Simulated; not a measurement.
# Cd26AuTe27: geometry relaxation (part 2 of 4)

Cd26AuTe27 (defect cell, 54 atoms in the cell); DFT PBE, scalar-relativistic, plane waves, PAW, spin-polarised; cutoff 420 eV, 2×2×2 k-mesh, Gaussian smearing of 0.01 eV, collinear spins. The structure derives from a Materials Project entry. It belongs to a series of runs on one base structure; here: Au on a Cd site (a), charge +0, atoms relaxed at the host's cell.

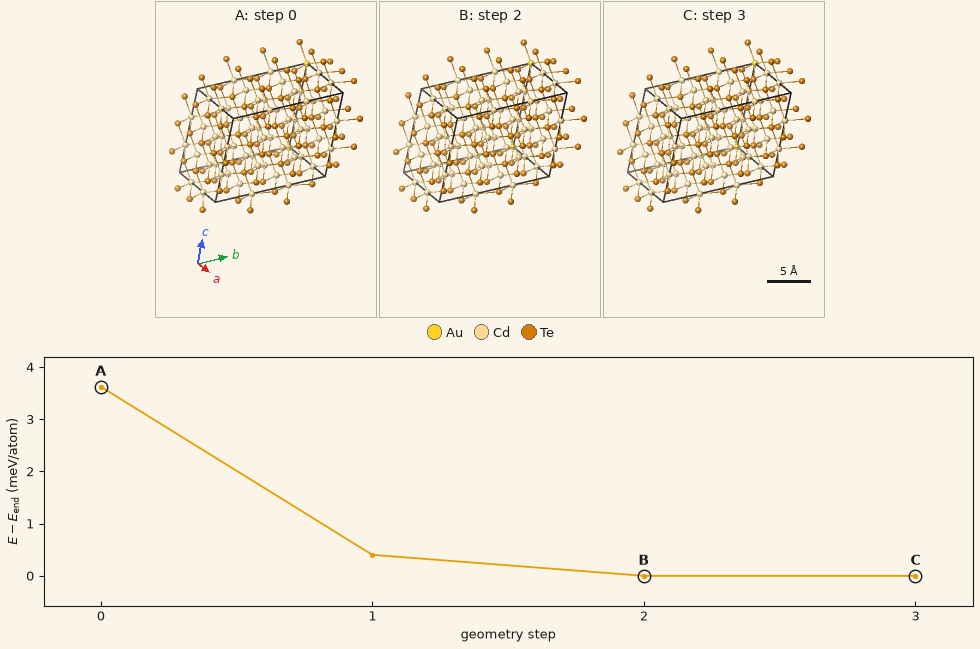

Figure 1. Frames of the relaxation (ball-and-stick view of the cell of the calculation, with bonded neighbours outside it, seen slightly off an axis) above the curves, on which the letters mark them (the first geometry is step 0 here and step 1 in the log).

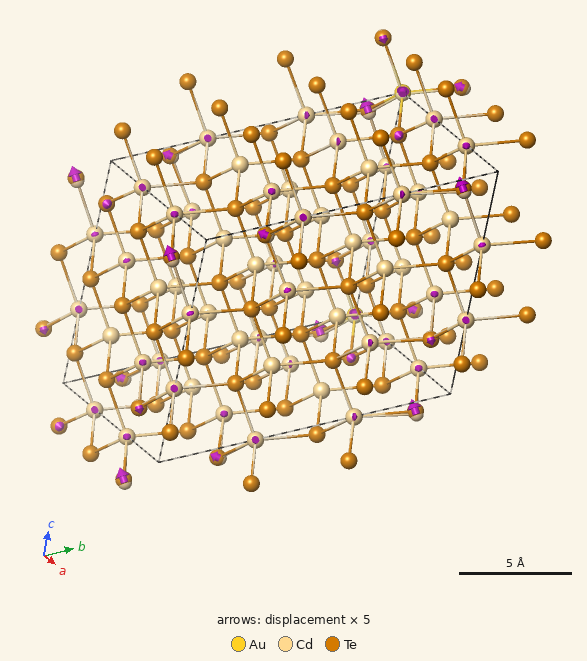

Figure 2. Start (faint) and end (solid) with the displacements as pink arrows, magnified 5 times (ball-and-stick view of the cell of the calculation, with bonded neighbours outside it, seen slightly off an axis). The largest move is that of Te54, 0.15 Å. Largest moves by element: Te 0.15 Å, Au 0.11 Å, Cd 0.04 Å. The cell stays as it was. Among the contacts that change: Au1–Te48 2.602 → 2.768 Å, Cd7–Te54 3.005 → 2.860 Å, Au1–Te52 2.902 → 2.777 Å, Au1–Te36 2.872 → 2.774 Å. Among the angles that change: Cd3–Te54–Cd7 104.0° → 107.6°, Te36–Au1–Te48 113.2° → 109.9°, Te47–Cd3–Te54 106.2° → 109.3°. Over 3 geometry steps the energy falls by 3.6 meV per atom. Largest force component: 0.63 eV/Å at the start, 0.0086 eV/Å at the end. (Atoms are counted from 1 in the order of the input.)

```
SCF converged after 4 iterations
Magnetization: 0.2476 μB (485.6238 up, 485.3762 down)
Absolute magnetization: 0.2564 μB (∫|ρ↑−ρ↓|, with the PAW one-centre terms)
Spin contamination: 0.0002 ħ² per cell (⟨S²⟩ above its minimum at these occupations)
Per-site moments (μB) at R_I (Å): [(0.032569488213702064, 1.1418013480190539), (0.0007383643494743782, 1.179595740433824), (0.0007206995555509837, 1.1796423252275345), (0.0007206585395701076, 1.1801040340971896), (0.0003321007022905017, 1.183511680415671), (0.0006570694001194422, 1.1798001679835086), (0.0006486100701217544, 1.179762293293488), (0.000602822483085836, 1.1793111259436933), (3.9882356347175714e-5, 1.1825518818358864), (0.000751288527961499, 1.1800349394615324), (0.00034919982605506275, 1.183593499359792), (0.0007435312682020196, 1.1797768238843902), (0.0003439589362596636, 1.1833205439187697), (0.00033691065763430714, 1.1833858942936504), (2.04853870360396e-5, 1.1826851649778705), (0.0006473890424065135, 1.1798861237069407), (2.1400915464949576e-5, 1.1824097818557049), (1.8364256780127545e-5, 1.1823808253432768), (0.0007620922000106294, 1.1801002104740634), (0.0007714905353915564, 1.179733121665429), (3.5522327928273786e-5, 1.182206100517109), (0.0007304073336831699, 1.180339775360593), (2.1794282434175627e-5, 1.1824937373393327), (2.2872031015916747e-5, 1.1826195430112079), (4.6278854496984075e-5, 1.1821959912518372), (2.2021544655480183e-5, 1.1823836714069755), (4.459484067756073e-5, 1.1825161465181941), (0.0009603879380889371, 1.1834694525256795), (0.0015748411732372709, 1.1826851649778705), (0.0016462731166215828, 1.18271017367494), (0.0014947465384566995, 1.182592438253559), (0.00013009106642886175, 1.1834260456694163), (0.0015623175033284604, 1.1825824176687432), (0.0015679414661962238, 1.1824097818557049), (0.0015630041530031726, 1.1823808253432768), (0.016466488740310484, 1.144358728083453), (0.0016409636008110344, 1.1828331446638516), (0.00011215243851478719, 1.183704013515032), (0.0016644921005536785, 1.182880822472458), (0.00012849605360970985, 1.1835360597768156), (0.00013205953176417294, 1.1835682892457378), (0.004626843861593383, 1.1828193156733475), (0.0016040081391309456, 1.1824783211640915), (0.004976908064519287, 1.1824956245377989), (0.004911550779757163, 1.1828594523585076), (0.0015558686209341675, 1.1824937373393327), (0.001507657065353006, 1.1826195430112079), (0.01421472484855711, 1.1418013480190539), (0.0014462644174070055, 1.1823836714069755), (0.004154847148866613, 1.1825161465181941), (0.004562251067011544, 1.1821959912518372), (0.01568356423409079, 1.1456495295394529), (0.004712887388871899, 1.182206100517109), (0.016182892982558747, 1.144939128167522)]
Free energy (F): -416247.431264 eV
Harris-Foulkes:  -416247.431264 eV  (|F-HF|=4.07e-10)
Internal energy: -416247.429021 eV  (E = F + TS)
E sigma→0 (E₀):  -416247.430143 eV
Entropy (-TS):   -0.002243 eV (-0.042 meV/atom)
Fermi energy:    6.683391 eV
--- Per-component energies (eV) ---
  E_band       = -21934.398382
  E_kinetic    = 18579.832802
  E_local      = -149021.755328  (includes V_loc(G=0)·N_el)
  E_nonlocal   = -7431.604646
  E_hartree    = 74724.981821
  E_xc         = -8161.097870
  E_vxc        = -8824.679589  (∫ρ·V_xc dr)
  E_paw        = -241766.783558  (= ΣΔE_a)
  E_vpaw       = -24686.152170  (= ΣTr[D̂ρ^β])
  E_aug_tail   = -0.002989  (compensation charges beyond the density's cutoff)
  E_ewald      = -103170.999253
  E_smearing   = -0.002243  (= −TS)
  E_closure    = -0.000000  (closes the sum)
  Σ components = -416247.431264   (vs F -416247.431264, Δ=0.00e0)
--- Forces (eV/Å), atoms counted from 1 ---
  atom   1  Au    -0.00140113     0.00475366    -0.00590081
  atom   2  Cd    -0.00085391    -0.00080856     0.00314403
  atom   3  Cd     0.00312586     0.00010487     0.00268786
  atom   4  Cd    -0.00424711    -0.00139917    -0.00293125
  atom   5  Cd    -0.00014426     0.00184465    -0.00387945
  atom   6  Cd    -0.00126266     0.00145326    -0.00362384
  atom   7  Cd     0.00203471    -0.00000453     0.00291828
  atom   8  Cd    -0.00303425     0.00031181     0.00075656
  atom   9  Cd    -0.00065107    -0.00116839     0.00051151
  atom  10  Cd    -0.00265525    -0.00024560    -0.00092179
  atom  11  Cd    -0.00086060    -0.00057440     0.00084702
  atom  12  Cd     0.00105509     0.00006349    -0.00024913
  atom  13  Cd    -0.00647678     0.00196392    -0.00047708
  atom  14  Cd    -0.00177807     0.00424744    -0.00077326
  atom  15  Cd    -0.00191654     0.00156346    -0.00066758
  atom  16  Cd     0.00087051     0.00020350     0.00093185
  atom  17  Cd    -0.00113987     0.00005601    -0.00030858
  atom  18  Cd    -0.00197387     0.00122186     0.00022138
  atom  19  Cd     0.00322588    -0.00083048     0.00304195
  atom  20  Cd     0.00111298    -0.00235765    -0.00050253
  atom  21  Cd     0.00402220    -0.00118729    -0.00210313
  atom  22  Cd    -0.00368209     0.00051287     0.00140270
  atom  23  Cd     0.00058206    -0.00020118    -0.00286824
  atom  24  Cd     0.00044570     0.00078920    -0.00211015
  atom  25  Cd     0.00219619    -0.00518356    -0.00137204
  atom  26  Cd     0.00144673    -0.00055487    -0.00251190
  atom  27  Cd     0.00262481     0.00008524    -0.00171357
  atom  28  Te     0.00194468    -0.00078968    -0.00018015
  atom  29  Te     0.00005721    -0.00315645     0.00239737
  atom  30  Te     0.00497499     0.00172915     0.00493823
  atom  31  Te     0.00088954    -0.00488836     0.00112874
  atom  32  Te     0.00256854    -0.00036708    -0.00075062
  atom  33  Te     0.00207984     0.00134108     0.00106528
  atom  34  Te     0.00235630    -0.00048386    -0.00008737
  atom  35  Te    -0.00161263    -0.00064009     0.00148802
  atom  36  Te     0.00424339    -0.00404774    -0.00414638
  atom  37  Te     0.00193629     0.00002688    -0.00100897
  atom  38  Te     0.00024892    -0.00041256     0.00043460
  atom  39  Te    -0.00156934     0.00287847    -0.00006560
  atom  40  Te    -0.00039602     0.00123299     0.00054807
  atom  41  Te    -0.00019542    -0.00030140     0.00018950
  atom  42  Te     0.00136960    -0.00195942    -0.00048470
  atom  43  Te    -0.00214479     0.00067685     0.00364036
  atom  44  Te    -0.00351564    -0.00141546     0.00095858
  atom  45  Te     0.00039576     0.00078844    -0.00064017
  atom  46  Te     0.00271624     0.00227557     0.00088683
  atom  47  Te     0.00047738     0.00119118     0.00098379
  atom  48  Te    -0.00333518     0.00463737    -0.00862195
  atom  49  Te     0.00001705     0.00133036     0.00156400
  atom  50  Te     0.00008804    -0.00272434     0.00314388
  atom  51  Te    -0.00036025     0.00188226     0.00194330
  atom  52  Te    -0.00339532    -0.00745862     0.00488479
  atom  53  Te    -0.00449139     0.00105377     0.00043280
  atom  54  Te     0.00399085     0.00293668     0.00180506
  max |Σ_I F_I| component: 4.46e-6 eV/Å
--- Band table (eV; the first three rows and the last of 16) ---
  k-point 0 ↑: bands = ["-97.6667", "-95.3999", "-95.3987", "-95.3987", "-95.3983", "-95.3966", "-95.3955", "-95.3955", "-95.3954", "-95.3849", ... 374 levels left out ..., "-1.1056", "-1.0986", "-1.0940", "-1.0940", "-0.9173", "-0.9171", "-0.9167", "-0.8498", "-0.8462", "-0.8461", "-0.8455", "-0.8452", "-0.8452", "-0.8417", "-0.8413", "-0.8412", "2.6825", "2.6828", "2.6838", "2.6980", "2.7475", "2.7477", "2.7585", "2.7595", "2.7598", "2.7809", "2.7820", "2.7825", "2.8959",
      "2.8971", "2.8980", "3.1684", "3.1693", "3.2626", "3.2753", "3.2761", "3.2764", "3.2913", "3.2931", "3.2942", "3.2944", "3.3192", "3.6349", "3.6356", "3.6737", "3.6742", "3.6761", "4.2713", "4.2750", "4.2753", "4.2769", "4.2793", "4.2800", "4.2804", "4.3281", "4.3284", "4.3297", "4.4705", "4.4709", "5.2657", "5.2666", "5.2668", "5.2764", "5.2766", "5.2768", "5.2770", "5.2775", "5.2776", "5.3330",
      "5.3335", "5.3336", "5.4128", "5.4130", "5.4133", "5.4435", "5.4441", "5.4448", "5.4525", "5.4790", "5.4798", "5.5679", "5.5692", "5.5699", "6.0435", "6.0438", "6.0443", "6.0543", "6.0546", "6.0547", "6.0606", "6.0608", "6.0701", "6.0707", "6.0711", "6.1370", "6.1372", "6.3424", "6.3431", "6.3440", "6.7725", "6.7730", "6.7739", "7.1852", "8.4446", "8.4454", "8.4456", "8.4471", "8.4644", "8.4646",
      "8.4651", "8.4933", "9.3851", "9.3857", "9.3865", "9.3876", "9.3879", "9.4093", "9.6413", "9.6419", "9.6423", "9.6426", "9.6436", "9.6445", "9.6488", "9.6502", "9.6512", "9.6515", "9.6529", "9.7319", "9.7738", "9.7738", "9.8132", "9.8139", "9.8156", "9.8729", "11.2740", "11.2742", "11.2746", "11.5054", "11.5098", "11.5115", "11.5928", "11.5941", "11.5950", "11.6024", "11.6031", "11.6489", "11.6498", "11.6508",
      "11.7037", "11.8397", "11.8407", "11.8437", "11.8438", "11.8444", "11.8500", "11.8506", "11.8514", "11.8576", "11.8583", "11.8586", "11.8821", "11.8825", "11.9819", "11.9827", "11.9854", "12.6572", "12.6575", "12.6593", "12.6782", "12.7256", "12.7457", "12.7464", "12.7473", "13.3207", "13.3216", "13.3222", "13.3241", "13.3545", "13.3550", "13.3656", "13.3662", "13.3663", "13.3894", "13.3901", "13.3910", "13.4450", "13.4452", "13.4459",
      "13.4508", "13.4612", "13.4619", "13.4627", "13.4743", "13.4752", "13.6060", "13.6076", "13.6129", "13.7831", "13.7837"]
  k-point 1 ↑: bands = ["-97.6667", "-95.3999", "-95.3987", "-95.3987", "-95.3983", "-95.3966", "-95.3955", "-95.3955", "-95.3954", "-95.3849", ... 374 levels left out ..., "-1.0133", "-1.0130", "-1.0129", "-0.9864", "-0.9296", "-0.9248", "-0.9247", "-0.8954", "-0.8915", "-0.8913", "-0.8661", "-0.8660", "-0.8556", "-0.8445", "-0.8445", "-0.8414", "2.5327", "2.6569", "2.6579", "2.6782", "2.6890", "2.7233", "2.7236", "2.7399", "2.7410", "2.7518", "2.7616", "2.7617", "2.7678",
      "2.8570", "2.8623", "2.8635", "2.9362", "2.9457", "2.9464", "3.1477", "3.1503", "3.2703", "3.4919", "3.4935", "3.6696", "3.6790", "3.7314", "3.7326", "3.8852", "3.8869", "4.4716", "4.4729", "4.4750", "4.4755", "4.5765", "4.5767", "4.6766", "4.7175", "4.7206", "4.7210", "4.7228", "4.7242", "4.9461", "4.9697", "4.9963", "5.0060", "5.0065", "5.0465", "5.0476", "5.0888", "5.1378", "5.1598", "5.1601",
      "5.1694", "5.1779", "5.1785", "5.1929", "5.1943", "5.2073", "5.2884", "5.2902", "5.3243", "5.5986", "5.6004", "5.6011", "5.6240", "5.6252", "5.6883", "5.7058", "5.7063", "5.7167", "5.7751", "5.7753", "5.8883", "5.8963", "5.8968", "5.8978", "5.9532", "5.9544", "6.0830", "6.1085", "6.1094", "6.3994", "6.3995", "6.6620", "6.6622", "8.3019", "8.3246", "8.3676", "9.2910", "9.2912", "9.3091", "9.3113",
      "9.3122", "9.3126", "9.3237", "9.3243", "9.3356", "9.3437", "9.3445", "9.3919", "9.4639", "9.4706", "9.4712", "9.4911", "9.4924", "9.5764", "10.1191", "10.1204", "10.1401", "10.1411", "10.1484", "10.2225", "10.2765", "10.2778", "10.3012", "10.3430", "10.3447", "10.4493", "10.6597", "10.6612", "10.6819", "10.7098", "10.7105", "10.7212", "11.2526", "11.2794", "11.2797", "11.2881", "11.2958", "11.3469", "11.3661", "11.3672",
      "11.5650", "11.5662", "11.5839", "11.5841", "11.5905", "11.6003", "11.6008", "11.6390", "11.6397", "11.7163", "11.8574", "11.8588", "12.1885", "12.2234", "12.2287", "12.2292", "12.2439", "12.2555", "12.2566", "12.2680", "12.2694", "12.2969", "12.2971", "12.3005", "12.3391", "12.3425", "12.3430", "12.3928", "12.3936", "12.4934", "12.6538", "12.6550", "12.6606", "12.6726", "12.7411", "12.7416", "12.7887", "12.7906", "12.8146", "12.8756",
      "12.9357", "12.9389", "13.4472", "13.4484", "13.4487", "13.4852", "13.4860", "13.5165", "13.6485", "13.8435", "13.8743"]
  k-point 2 ↑: bands = ["-97.6667", "-95.3999", "-95.3987", "-95.3987", "-95.3983", "-95.3966", "-95.3955", "-95.3955", "-95.3954", "-95.3849", ... 374 levels left out ..., "-1.0132", "-1.0129", "-1.0128", "-0.9865", "-0.9296", "-0.9249", "-0.9247", "-0.8953", "-0.8915", "-0.8914", "-0.8662", "-0.8660", "-0.8553", "-0.8449", "-0.8447", "-0.8410", "2.5332", "2.6554", "2.6566", "2.6792", "2.6892", "2.7234", "2.7241", "2.7400", "2.7408", "2.7530", "2.7613", "2.7620", "2.7679",
      "2.8573", "2.8620", "2.8631", "2.9359", "2.9455", "2.9459", "3.1487", "3.1505", "3.2712", "3.4924", "3.4928", "3.6694", "3.6794", "3.7309", "3.7325", "3.8852", "3.8861", "4.4698", "4.4712", "4.4759", "4.4762", "4.5770", "4.5774", "4.6764", "4.7176", "4.7203", "4.7209", "4.7229", "4.7236", "4.9462", "4.9703", "4.9965", "5.0059", "5.0063", "5.0467", "5.0478", "5.0891", "5.1382", "5.1598", "5.1603",
      "5.1691", "5.1779", "5.1787", "5.1934", "5.1943", "5.2072", "5.2887", "5.2901", "5.3248", "5.5990", "5.6007", "5.6013", "5.6242", "5.6253", "5.6882", "5.7060", "5.7063", "5.7168", "5.7746", "5.7748", "5.8885", "5.8960", "5.8968", "5.8975", "5.9532", "5.9543", "6.0834", "6.1085", "6.1090", "6.3990", "6.3992", "6.6619", "6.6626", "8.3026", "8.3239", "8.3676", "9.2900", "9.2913", "9.3096", "9.3117",
      "9.3129", "9.3132", "9.3234", "9.3237", "9.3357", "9.3437", "9.3440", "9.3917", "9.4643", "9.4708", "9.4712", "9.4914", "9.4919", "9.5763", "10.1186", "10.1201", "10.1411", "10.1418", "10.1467", "10.2223", "10.2763", "10.2780", "10.3009", "10.3435", "10.3441", "10.4508", "10.6595", "10.6610", "10.6821", "10.7099", "10.7099", "10.7213", "11.2540", "11.2784", "11.2787", "11.2888", "11.2963", "11.3467", "11.3661", "11.3671",
      "11.5646", "11.5657", "11.5838", "11.5840", "11.5901", "11.6004", "11.6008", "11.6393", "11.6402", "11.7170", "11.8577", "11.8589", "12.1907", "12.2240", "12.2285", "12.2289", "12.2431", "12.2549", "12.2562", "12.2678", "12.2685", "12.2970", "12.2978", "12.3005", "12.3388", "12.3428", "12.3428", "12.3934", "12.3936", "12.4931", "12.6536", "12.6551", "12.6606", "12.6722", "12.7401", "12.7411", "12.7896", "12.7911", "12.8142", "12.8734",
      "12.9377", "12.9401", "13.4478", "13.4480", "13.4485", "13.4853", "13.4862", "13.5156", "13.6484", "13.8422", "13.8754"]
```

Run time: the PBE relaxation behind this (54 atoms in its input) took 15 min on 8 threads of Intel Xeon 6975P-C (Granite Rapids), with a peak memory of 16 GiB. The command was `dft run input.yaml --threads 8 --pin off --max-ram 20480MiB --backend cpu --events-out ev --progress --plain --runs-dir out`. The machine was shared, so the time is rough. The program was a development build.
